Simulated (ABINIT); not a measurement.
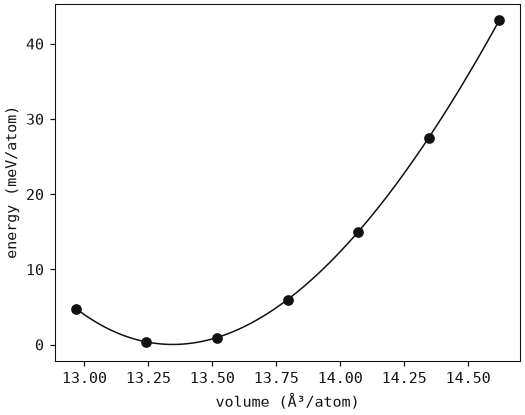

Figure. Energy against volume for Cu₃N, space group Pm-3m (No. 221).

A third-order Birch–Murnaghan fit gives V0 = 13.35 Å³/atom, B0 = 135 GPa and B′ = 4.8. The energy is 4.78 meV/atom at volume 12.97 Å³/atom and 43.12 meV/atom at 14.62 Å³/atom; the lowest computed point is at volume 13.24 Å³/atom (0.35 meV/atom).

Method: plane-wave DFT, no spin polarisation; energies at scaled volumes of the given cell, shape and fractions fixed, counted from the fit's minimum, third-order Birch-Murnaghan fit (ABINIT 10.8.3). Level: PBEsol.

- k mesh: 7×7×7
- occupations: Fermi–Dirac
- smearing width: 0.05 eV
- potentials: unnamed-code PAW PBE default generated set, frozen core
- wave cutoff: 517 eV
- program settings: ecut fine grid 1034.03 eV

Cell as given: a = 3.807 Å, b = 3.807 Å, c = 3.807 Å, α = 90.00°, β = 90.00°, γ = 90.00°; 4 atoms.

Keep in mind: paw spheres overlap; pressures at fixed basis lie under the slope of the energies.

Timing: the PBEsol equation of state behind this (4 atoms in its input) took 15 min of wall time on one thread of Arm Neoverse V1. Command: `abinit run.abi > log 2>&1`. The host was shared with other jobs, which can slow a run.
